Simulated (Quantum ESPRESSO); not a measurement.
**Run report: FeO, projected density-of-states run (part 2 of 3)**

FeO (Fm-3m, 2 atoms in the cell); Kohn-Sham DFT of a periodic cell, PBE with D3(BJ), DFT+U, SSSP 1.3 efficiency PBE, spin-polarised (Quantum ESPRESSO 7.5); cutoff 870.76 eV, 4×4×4 k-mesh, Gaussian smearing of 0.136 eV, collinear spins. The structure derives from an entry of the Crystallography Open Database.

Geometry of the input (Å; fractional positions):
```
0.0000  2.1554  2.1554
2.1554  0.0000  2.1554
2.1554  2.1554  0.0000
Fe 0.0000  0.0000  0.0000
O  0.5000  0.5000  0.5000
```

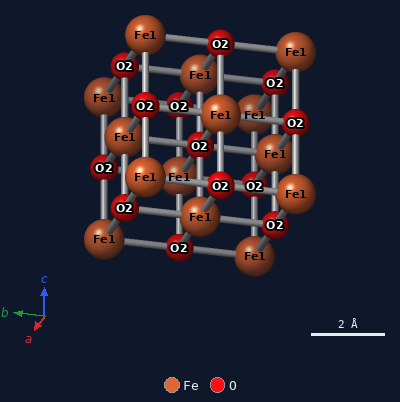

The input geometry (ball-and-stick view of the cell 4 times as large as that of the calculation, set on its symmetry axes, seen at an oblique angle; atoms are numbered from 1 in the order of the input). An atom can appear more than once, as a periodic image.

## What the program printed, continued
```
     negative rho (up, down):  0.000E+00 1.042E-04

     total energy              =    -370.84173333 Ry
     estimated scf accuracy    <          6.5E-09 Ry

     total magnetization       =     4.00 Bohr mag/cell
     absolute magnetization    =     4.00 Bohr mag/cell

     iteration # 59     ecut=    64.00 Ry     beta= 0.30
     Davidson diagonalization with overlap
     ethr =  9.13E-12,  avg # of iterations =  3.5

     negative rho (up, down):  0.000E+00 1.042E-04

     total energy              =    -370.84173553 Ry
     estimated scf accuracy    <          8.9E-10 Ry

     total magnetization       =     4.00 Bohr mag/cell
     absolute magnetization    =     4.00 Bohr mag/cell

     iteration # 60     ecut=    64.00 Ry     beta= 0.30
     Davidson diagonalization with overlap
     ethr =  4.06E-12,  avg # of iterations =  2.0

     negative rho (up, down):  0.000E+00 1.042E-04

     total energy              =    -370.84173464 Ry
     estimated scf accuracy    <          9.4E-10 Ry

     total magnetization       =     4.00 Bohr mag/cell
     absolute magnetization    =     4.00 Bohr mag/cell

     iteration # 61     ecut=    64.00 Ry     beta= 0.30
     Davidson diagonalization with overlap
     ethr =  4.06E-12,  avg # of iterations =  3.5

     negative rho (up, down):  0.000E+00 1.042E-04

     total energy              =    -370.84173539 Ry
     estimated scf accuracy    <          1.6E-09 Ry

     total magnetization       =     4.00 Bohr mag/cell
     absolute magnetization    =     4.00 Bohr mag/cell

     iteration # 62     ecut=    64.00 Ry     beta= 0.30
     Davidson diagonalization with overlap
     ethr =  4.06E-12,  avg # of iterations =  3.0

     negative rho (up, down):  0.000E+00 1.042E-04

     total energy              =    -370.84173573 Ry
     estimated scf accuracy    <          6.2E-10 Ry

     total magnetization       =     4.00 Bohr mag/cell
     absolute magnetization    =     4.00 Bohr mag/cell

     iteration # 63     ecut=    64.00 Ry     beta= 0.30
     Davidson diagonalization with overlap
     ethr =  2.84E-12,  avg # of iterations =  2.5

     negative rho (up, down):  0.000E+00 1.042E-04

     Magnetic moment per site  (integrated on atomic sphere of radius R)
     atom   1 (R=0.292)  charge= 13.5334  magn=  3.5027
     atom   2 (R=0.292)  charge=  5.8865  magn=  0.1918

     End of self-consistent calculation

     =================== HUBBARD OCCUPATIONS ===================
     ------------------------ ATOM    1 ------------------------
     Tr[ns(  1)] (up, down, total) =   4.98052  1.24073  6.22126
     Atomic magnetic moment for atom   1 =   3.73979
     SPIN  1
     eigenvalues:
       0.995  0.995  0.995  0.997  0.997
     eigenvectors (columns):
      -0.000 -0.848 -0.521 -0.088 -0.048
       0.576 -0.072  0.039  0.695 -0.422
      -0.579 -0.002  0.082 -0.017 -0.811
       0.000 -0.521  0.848 -0.048  0.088
      -0.577 -0.070 -0.043  0.712  0.392
     occupation matrix ns (before diag.):
       0.995 -0.000  0.000 -0.000 -0.000
      -0.000  0.997  0.001 -0.000  0.001
       0.000  0.001  0.997 -0.000 -0.001
      -0.000 -0.000 -0.000  0.995  0.000
      -0.000  0.001 -0.001  0.000  0.997
     SPIN  2
     eigenvalues:
       0.036  0.036  0.099  0.099  0.971
     eigenvectors (columns):
       0.083  0.054  0.848  0.521  0.000
       0.723 -0.372 -0.071  0.039 -0.576
       0.041 -0.810 -0.002  0.081  0.579
       0.054 -0.083  0.521 -0.848 -0.000
       0.682  0.442 -0.069 -0.043  0.576
     occupation matrix ns (before diag.):
       0.098 -0.003  0.003 -0.000 -0.005
      -0.003  0.347 -0.312 -0.004 -0.311
       0.003 -0.312  0.350 -0.004  0.312
      -0.000 -0.004 -0.004  0.098 -0.000
      -0.005 -0.311  0.312 -0.000  0.347

     Number of occupied Hubbard levels =    6.2213

 ------ SPIN UP ------------

          k = 0.0000 0.0000 0.0000 (  1211 PWs)   bands (ev):

   -75.5015 -42.0681 -42.0600 -40.4219  -5.9425   7.4640   7.4643   8.3322
     8.3353   9.1290  11.0394  11.0599  11.0603  14.5584  29.7203  31.2380
    31.2388  31.7147  34.7936  34.7969  35.5589

          k = 0.1768 0.1768-0.1768 (  1176 PWs)   bands (ev):

   -75.4988 -42.0853 -42.0683 -40.4276  -5.3738   6.4389   7.2024   7.2168
     7.8429   9.2897   9.8976  12.4250  12.4369  17.2829  24.9695  28.8679
    29.3824  32.6218  34.5869  34.7898  39.8692

          k =-0.3536-0.3536 0.3536 (  1170 PWs)   bands (ev):

   -75.4979 -42.1077 -42.0719 -40.4336  -4.7072   4.9718   6.4235   6.4838
     8.2360   9.5827  10.2680  13.4224  13.4430  18.4046  23.1158  26.7154
    27.1833  33.5965  37.6312  37.7442  38.2052

          k = 0.1768-0.1768 0.1768 (  1176 PWs)   bands (ev):

   -75.4988 -42.0858 -42.0679 -40.4276  -5.3738   6.4389   7.2025   7.2167
     7.8428   9.2898   9.8974  12.4250  12.4370  17.2828  24.9695  28.8679
    29.3824  32.6217  34.5869  34.7899  39.8692

          k = 0.3536 0.0000 0.0000 (  1174 PWs)   bands (ev):

   -75.4978 -42.0864 -42.0691 -40.4369  -5.3158   6.2936   7.3111   7.6648
     8.5130   8.9178  10.9066  10.9078  11.1869  18.4931  26.0777  26.3524
    29.0203  29.3184  39.3234  39.3249  41.1614

          k =-0.1768-0.5303 0.5303 (  1168 PWs)   bands (ev):

   -75.4953 -42.1002 -42.0826 -40.4429  -4.8494   6.0011   6.8518   7.1798
     8.0456   9.5594   9.9350  11.6297  12.0103  20.5096  22.9063  24.4119
    28.3783  31.4995  38.4292  40.0765  40.7448

          k = 0.0000-0.3536 0.3536 (  1171 PWs)   bands (ev):

   -75.4958 -42.0958 -42.0848 -40.4342  -4.8943   5.9936   6.4449   6.8568
     8.2103   9.6140  10.6727  10.7232  13.2568  19.9077  23.8614  23.9996
    28.4554  33.9890  35.4867  37.2818  41.0562

          k =-0.3536 0.3536-0.3536 (  1170 PWs)   bands (ev):

   -75.4979 -42.1081 -42.0715 -40.4336  -4.7072   4.9718   6.4234   6.4839
     8.2360   9.5829  10.2677  13.4224  13.4431  18.4046  23.1158  26.7154
    27.1833  33.5964  37.6312  37.7444  38.2052

          k =-0.1768 0.5303-0.5303 (  1168 PWs)   bands (ev):

   -75.4953 -42.1006 -42.0822 -40.4429  -4.8494   6.0011   6.8519   7.1799
     8.0456   9.5596   9.9347  11.6297  12.0104  20.5096  22.9062  24.4119
    28.3783  31.4996  38.4293  40.0765  40.7448

          k =-0.7071 0.0000 0.0000 (  1162 PWs)   bands (ev):

   -75.4957 -42.1047 -42.0781 -40.4515  -5.0018   6.9524   7.2961   8.3280
     8.9021   9.4082   9.8206   9.8301   9.9672  19.6284  23.3594  25.1283
    29.0930  29.3612  40.1690  42.8994  44.0991

          k =-0.1768 0.1768 0.1768 (  1176 PWs)   bands (ev):

   -75.5000 -42.0708 -42.0627 -40.4495  -5.3628   6.8210   6.8215   7.1513
     8.3023   8.3041  10.5434  12.3546  12.3554  17.4064  25.0865  29.0454
    29.0467  33.2167  34.3421  34.3423  40.0809

          k = 0.0000 0.3536 0.0000 (  1174 PWs)   bands (ev):

   -75.4978 -42.0819 -42.0737 -40.4369  -5.3158   6.2948   7.3093   7.6650
     8.5106   8.9188  10.9061  10.9093  11.1880  18.4930  26.0765  26.3525
    29.0198  29.3195  39.3233  39.3237  41.1595

          k =-0.5303-0.1768 0.5303 (  1168 PWs)   bands (ev):

   -75.4955 -42.1038 -42.0780 -40.4439  -4.8498   6.0381   6.7033   7.2130
     8.3338   9.1222  10.2090  11.5766  11.9972  20.6199  22.7432  24.6409
    28.0550  31.6162  38.3849  40.2703  40.8446

          k =-0.3536 0.0000 0.3536 (  1171 PWs)   bands (ev):

   -75.4967 -42.0890 -42.0718 -40.4558  -4.8810   5.7035   6.5786   7.2925
     8.1569   9.1229  10.2774  11.3018  13.2554  20.0512  23.9252  24.2106
    28.1431  33.7945  35.3565  37.5229  41.0629

          k = 0.0000 0.0000 0.3536 (  1174 PWs)   bands (ev):

   -75.4978 -42.0823 -42.0732 -40.4369  -5.3158   6.2947   7.3095   7.6650
     8.5108   8.9187  10.9061  10.9092  11.1879  18.4930  26.0766  26.3525
    29.0198  29.3195  39.3233  39.3238  41.1599

          k = 0.1768 0.1768 0.1768 (  1176 PWs)   bands (ev):

   -75.4988 -42.0909 -42.0628 -40.4276  -5.3738   6.4387   7.2042   7.2151
     7.8427   9.2930   9.8944  12.4246  12.4378  17.2825  24.9693  28.8684
    29.3824  32.6200  34.5875  34.7911  39.8686

          k =-0.3536-0.3536 0.7071 (  1171 PWs)   bands (ev):

   -75.4958 -42.1022 -42.0784 -40.4342  -4.8944   5.9933   6.4446   6.8559
     8.2114   9.6159  10.6733  10.7222  13.2559  19.9069  23.8622  23.9985
    28.4557  33.9906  35.4860  37.2826  41.0555

          k =-0.1768-0.1768 0.5303 (  1168 PWs)   bands (ev):

   -75.4953 -42.0966 -42.0861 -40.4429  -4.8494   6.0011   6.8518   7.1784
     8.0454   9.5591   9.9374  11.6307  12.0097  20.5088  22.9068  24.4110
    28.3791  31.4985  38.4302  40.0768  40.7449

          k =-0.5303 0.5303-0.1768 (  1168 PWs)   bands (ev):

   -75.4955 -42.1043 -42.0775 -40.4439  -4.8498   6.0381   6.7034   7.2131
     8.3337   9.1223  10.2087  11.5766  11.9973  20.6199  22.7432  24.6409
    28.0551  31.6163  38.3849  40.2702  40.8445

          k =-0.3536 0.7071-0.3536 (  1171 PWs)   bands (ev):

   -75.4958 -42.1025 -42.0780 -40.4342  -4.8944   5.9933   6.4446   6.8559
     8.2115   9.6160  10.6733  10.7222  13.2558  19.9069  23.8623  23.9984
    28.4557  33.9907  35.4859  37.2826  41.0555

          k =-0.8839 0.1768 0.1768 (  1168 PWs)   bands (ev):

   -75.4955 -42.1096 -42.0722 -40.4439  -4.8498   6.0382   6.7033   7.2146
     8.3336   9.1242  10.2044  11.5762  11.9983  20.6198  22.7432  24.6409
    28.0557  31.6171  38.3845  40.2685  40.8439

          k =-0.7071 0.3536 0.0000 (  1176 PWs)   bands (ev):

   -75.4944 -42.1003 -42.0856 -40.4532  -4.8169   6.6785   6.7075   7.1094
     9.0019   9.1696   9.7707  10.5122  11.5458  21.9065  23.4887  23.5196
    26.2029  34.2817  34.3079  42.0440  43.0320

          k =-0.3536 0.3536 0.0000 (  1171 PWs)   bands (ev):

   -75.4967 -42.0895 -42.0713 -40.4558  -4.8810   5.7036   6.5786   7.2923
     8.1569   9.1229  10.2775  11.3017  13.2555  20.0512  23.9251  24.2106
    28.1432  33.7945  35.3566  37.5228  41.0630

          k =-0.1768 0.5303-0.1768 (  1168 PWs)   bands (ev):

   -75.4953 -42.0970 -42.0857 -40.4429  -4.8494   6.0011   6.8518   7.1784
     8.0453   9.5593   9.9373  11.6307  12.0096  20.5087  22.9069  24.4110
    28.3791  31.4984  38.4303  40.0768  40.7449

          k =-0.7071 0.0000 0.3536 (  1176 PWs)   bands (ev):

   -75.4944 -42.1001 -42.0858 -40.4532  -4.8169   6.6784   6.7074   7.1093
     9.0021   9.1697   9.7707  10.5122  11.5457  21.9065  23.4887  23.5196
    26.2028  34.2818  34.3079  42.0440  43.0320

          k =-0.5303 0.1768 0.1768 (  1168 PWs)   bands (ev):

   -75.4966 -42.0904 -42.0721 -40.4650  -4.8365   6.3323   6.5709   6.9212
     8.4518   8.7289  10.7203  11.5281  11.8954  20.6840  22.8886  24.5586
    28.1528  31.4503  38.2185  40.2741  40.9655

          k = 0.3536-0.3536-0.3536 (  1170 PWs)   bands (ev):

   -75.5009 -42.0739 -42.0658 -40.4769  -4.6803   5.2888   6.1809   6.1816
     8.6360   8.6374  11.0980  13.3401  13.3411  18.7100  23.0389  26.8834
    26.8849  34.3310  37.3405  37.3416  38.1166

          k = 0.5303-0.1768-0.5303 (  1168 PWs)   bands (ev):

   -75.4966 -42.0857 -42.0768 -40.4650  -4.8365   6.3345   6.5677   6.9206
     8.4535   8.7278  10.7228  11.5281  11.8946  20.6839  22.8880  24.5590
    28.1518  31.4498  38.2194  40.2759  40.9659

          k = 0.0000-0.7071 0.0000 (  1162 PWs)   bands (ev):

   -75.4957 -42.0992 -42.0836 -40.4515  -5.0018   6.9488   7.2971   8.3277
     8.9001   9.4106   9.8203   9.8298   9.9715  19.6278  23.3602  25.1258
    29.0923  29.3620  40.1704  42.9005  44.0996

          k = 0.5303-0.5303-0.1768 (  1168 PWs)   bands (ev):

   -75.4966 -42.0861 -42.0763 -40.4650  -4.8365   6.3343   6.5679   6.9206
     8.4534   8.7278  10.7226  11.5281  11.8946  20.6839  22.8881  24.5590
    28.1519  31.4499  38.2193  40.2758  40.9659

          k = 0.7071-0.3536-0.3536 (  1171 PWs)   bands (ev):

   -75.4967 -42.0946 -42.0662 -40.4558  -4.8811   5.7050   6.5798   7.2890
     8.1572   9.1231  10.2784  11.3004  13.2564  20.0510  23.9241  24.2106
    28.1445  33.7938  35.3579  37.5208  41.0637

          k = 0.1768-0.8839 0.1768 (  1168 PWs)   bands (ev):

   -75.4953 -42.1034 -42.0794 -40.4429  -4.8495   6.0008   6.8522   7.1786
     8.0453   9.5625   9.9336  11.6308  12.0099  20.5085  22.9064  24.4113
    28.3789  31.4988  38.4308  40.0765  40.7449

          k = 0.3536-0.7071 0.0000 (  1176 PWs)   bands (ev):

   -75.4944 -42.0933 -42.0926 -40.4532  -4.8168   6.6784   6.7058   7.1074
     9.0056   9.1712   9.7714  10.5119  11.5444  21.9065  23.4889  23.5192
    26.2012  34.2826  34.3085  42.0443  43.0321

          k = 0.0000 0.0000-0.7071 (  1162 PWs)   bands (ev):

   -75.4957 -42.0997 -42.0831 -40.4515  -5.0018   6.9491   7.2970   8.3277
     8.9002   9.4105   9.8203   9.8298   9.9713  19.6278  23.3602  25.1260
    29.0923  29.3619  40.1703  42.9004  44.1009

          k = 0.1768 0.1768-0.8839 (  1168 PWs)   bands (ev):

   -75.4953 -42.1035 -42.0792 -40.4429  -4.8495   6.0008   6.8522   7.1787
     8.0453   9.5625   9.9334  11.6307  12.0100  20.5085  22.9064  24.4113
    28.3788  31.4989  38.4307  40.0765  40.7448

          k =-0.3536-0.3536-0.3536 (  1170 PWs)   bands (ev):

   -75.4979 -42.1136 -42.0660 -40.4336  -4.7073   4.9715   6.4227   6.4854
     8.2358   9.5868  10.2634  13.4219  13.4441  18.4037  23.1161  26.7160
    27.1831  33.5944  37.6313  37.7462  38.2055

 ------ SPIN DOWN ----------

          k = 0.0000 0.0000 0.0000 (  1211 PWs)   bands (ev):

   -71.2021 -37.5408 -37.5382 -36.8749  -5.5755  11.2200  11.3363  11.4112
    11.4113  15.4874  15.9817  15.9818  17.0591  17.0641  29.9897  32.3045
    32.5334  32.5337  36.8428  36.8450  36.8455

          k = 0.1768 0.1768-0.1768 (  1176 PWs)   bands (ev):

   -71.1984 -37.5678 -37.5435 -36.8815  -5.0163   8.6177  10.2266  10.6298
    12.1255  16.4370  16.5175  17.9518  18.1661  18.2680  26.1101  30.2219
    30.2778  33.8831  35.6602  35.9925  40.9239

          k =-0.3536-0.3536 0.3536 (  1170 PWs)   bands (ev):

   -71.1935 -37.5975 -37.5478 -36.8886  -4.3656   6.7603   9.6076  10.0281
    12.6788  17.1529  17.2840  19.0716  19.1396  19.1607  24.2625  27.8726
    27.9685  35.1115  38.4659  38.7606  38.9269

          k = 0.1768-0.1768 0.1768 (  1176 PWs)   bands (ev):

   -71.1984 -37.5679 -37.5433 -36.8815  -5.0163   8.6178  10.2265  10.6299
    12.1255  16.4369  16.5176  17.9516  18.1664  18.2679  26.1101  30.2219
    30.2777  33.8831  35.6602  35.9925  40.9239

          k = 0.3536 0.0000 0.0000 (  1174 PWs)   bands (ev):

   -71.1977 -37.5643 -37.5492 -36.8927  -4.8862   8.5309  10.1550  10.6673
    11.9786  16.1041  16.6989  17.1186  17.6810  20.1827  27.3546  27.5911
    30.1835  30.3251  39.8182  40.4250  42.8166

          k =-0.1768-0.5303 0.5303 (  1168 PWs)   bands (ev):

   -71.1940 -37.5844 -37.5616 -36.8995  -4.3104   7.6654   9.1924   9.9533
    12.2826  16.3939  17.2912  18.1972  18.4071  21.7070  24.0831  25.5828
    29.2828  32.6770  39.0491  41.1752  41.6142

          k = 0.0000-0.3536 0.3536 (  1171 PWs)   bands (ev):

   -71.1954 -37.5836 -37.5600 -36.8883  -4.4618   7.7099   9.4089  10.0047
    12.2596  16.7349  16.8921  17.9072  19.0606  20.9439  24.9783  25.3806
    29.5300  34.5748  36.5670  38.5981  41.7741

          k =-0.3536 0.3536-0.3536 (  1170 PWs)   bands (ev):

   -71.1935 -37.5977 -37.5476 -36.8886  -4.3656   6.7604   9.6075  10.0281
    12.6788  17.1530  17.2839  19.0714  19.1396  19.1609  24.2625  27.8726
    27.9684  35.1116  38.4659  38.7607  38.9270

          k =-0.1768 0.5303-0.5303 (  1168 PWs)   bands (ev):

   -71.1940 -37.5846 -37.5615 -36.8995  -4.3104   7.6655   9.1923   9.9533
    12.2826  16.3940  17.2911  18.1970  18.4074  21.7070  24.0831  25.5828
    29.2828  32.6770  39.0492  41.1752  41.6142

          k =-0.7071 0.0000 0.0000 (  1162 PWs)   bands (ev):

   -71.1923 -37.5876 -37.5611 -36.9102  -4.2293   7.7201  10.1748  10.2241
    11.3414  16.0637  17.0248  17.7303  18.0966  21.1805  24.0154  26.5526
    30.2559  30.3445  41.3372  43.4437  44.2943

          k =-0.1768 0.1768 0.1768 (  1176 PWs)   bands (ev):

   -71.1996 -37.5439 -37.5413 -36.9085  -5.0096   8.0454  10.5580  10.5584
    12.1926  16.7585  16.7588  17.9866  17.9915  18.1685  25.9820  30.5165
    30.5171  33.6591  35.6188  35.6193  40.8465

          k = 0.0000 0.3536 0.0000 (  1174 PWs)   bands (ev):

   -71.1977 -37.5624 -37.5510 -36.8927  -4.8862   8.5314  10.1540  10.6672
    11.9859  16.0977  16.6978  17.1203  17.6783  20.1839  27.3553  27.5915
    30.1827  30.3253  39.8183  40.4238  42.8247

          k =-0.5303-0.1768 0.5303 (  1168 PWs)   bands (ev):

   -71.1940 -37.5914 -37.5552 -36.8989  -4.3105   7.6724   9.0960  10.1147
    12.2093  16.5968  17.2088  17.9955  18.4426  21.7446  24.0505  25.6699
    29.2772  32.5285  39.2624  41.1533  41.6252

          k =-0.3536 0.0000 0.3536 (  1171 PWs)   bands (ev):

   -71.1957 -37.5718 -37.5474 -36.9150  -4.4533   7.5633   8.9200  10.0404
    12.8431  16.9751  16.9772  17.6053  19.0839  21.0780  24.8632  25.4611
    29.5523  34.7093  36.2804  38.3777  41.7289

          k = 0.0000 0.0000 0.3536 (  1174 PWs)   bands (ev):

   -71.1977 -37.5625 -37.5509 -36.8927  -4.8862   8.5314  10.1541  10.6672
    11.9855  16.0981  16.6979  17.1202  17.6785  20.1838  27.3553  27.5915
    30.1827  30.3253  39.8183  40.4239  42.8242

          k = 0.1768 0.1768 0.1768 (  1176 PWs)   bands (ev):

   -71.1984 -37.5697 -37.5415 -36.8816  -5.0164   8.6196  10.2249  10.6303
    12.1255  16.4363  16.5173  17.9488  18.1698  18.2674  26.1104  30.2215
    30.2766  33.8840  35.6604  35.9932  40.9242

          k =-0.3536-0.3536 0.7071 (  1171 PWs)   bands (ev):

   -71.1954 -37.5855 -37.5581 -36.8884  -4.4618   7.7114   9.4093  10.0038
    12.2572  16.7353  16.8924  17.9107  19.0572  20.9443  24.9781  25.3809
    29.5293  34.5742  36.5680  38.5989  41.7740

          k =-0.1768-0.1768 0.5303 (  1168 PWs)   bands (ev):

   -71.1940 -37.5833 -37.5628 -36.8995  -4.3103   7.6655   9.1944   9.9521
    12.2865  16.3883  17.2916  18.2008  18.4031  21.7072  24.0836  25.5832
    29.2823  32.6774  39.0482  41.1759  41.6144

          k =-0.5303 0.5303-0.1768 (  1168 PWs)   bands (ev):

   -71.1940 -37.5916 -37.5551 -36.8989  -4.3106   7.6725   9.0959  10.1147
    12.2090  16.5971  17.2089  17.9953  18.4429  21.7446  24.0504  25.6699
    29.2772  32.5286  39.2625  41.1532  41.6252

          k =-0.3536 0.7071-0.3536 (  1171 PWs)   bands (ev):

   -71.1954 -37.5856 -37.5580 -36.8884  -4.4618   7.7115   9.4093  10.0038
    12.2571  16.7354  16.8924  17.9110  19.0570  20.9443  24.9780  25.3809
    29.5292  34.5742  36.5681  38.5989  41.7740

          k =-0.8839 0.1768 0.1768 (  1168 PWs)   bands (ev):

   -71.1940 -37.5934 -37.5533 -36.8989  -4.3106   7.6736   9.0941  10.1151
    12.2048  16.6021  17.2088  17.9925  18.4463  21.7440  24.0501  25.6694
    29.2770  32.5291  39.2630  41.1531  41.6250

          k =-0.7071 0.3536 0.0000 (  1176 PWs)   bands (ev):
```

Time and hardware: the Quantum ESPRESSO run behind this (2 atoms in its input) took 4.2 min on one thread of Intel Xeon at 2.8 GHz (Skylake/Cascade Lake). The host was shared with other jobs.
